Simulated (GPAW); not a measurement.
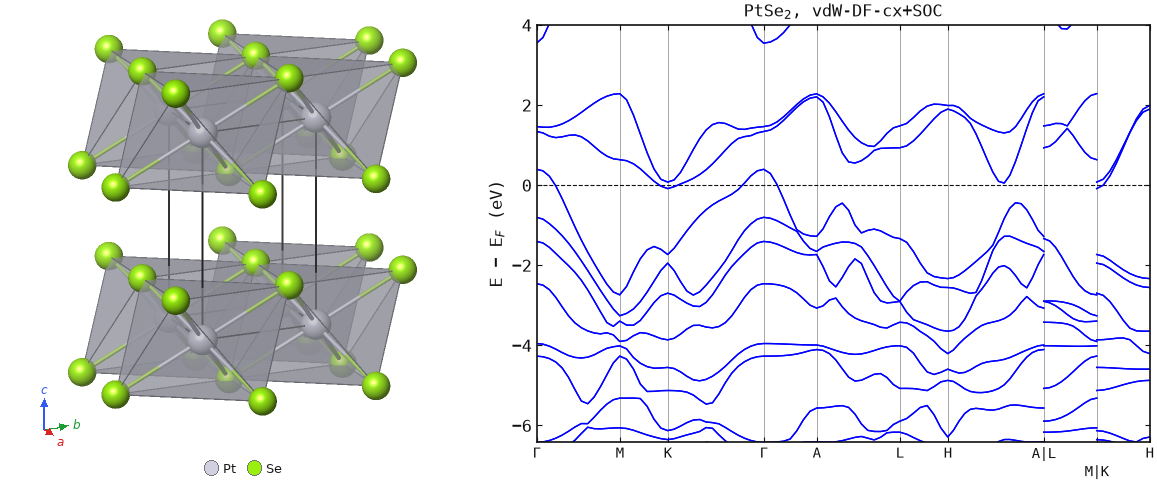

Describe the figure.

Band structure of CdI2-type PtSe₂, space group P-3m1 (No. 164), 3 atoms in the cell (a = 3.724 Å, c = 5.062 Å (hexagonal axes)), beside the structure. Method: vdW-DF-cx, GPAW PAW data sets (gpaw-data 1.2.1), spin-orbit coupling, no magnetisation, 6×6×4 k mesh, 600 eV cutoff, Fermi-Dirac smearing of 0.05 eV (GPAW 26.7.0). Energies are counted from the Fermi level.

A metal: bands cross the Fermi level along this path. At H the nearest levels lie 2.33 eV below and 1.90 eV above the Fermi level.

Spin-orbit coupling was added after a scalar SCF, so levels and gaps hold it while energy, forces, pressure and moments don't. This program's spin-orbit splittings come out too wide for heavy elements. The PAW data sets were made with another functional. The k mesh is thin for a metal, so its Fermi level is uncertain by some hundredths of an eV. Bands are joined in order of energy, so crossings between the computed points show as kinks or gaps.

Cost: the vdW-DF-cx band structure behind this (3 atoms in its input) took 51 s (wall time) on one thread of AMD EPYC 9R14 (Zen 4). The host was shared with other jobs.
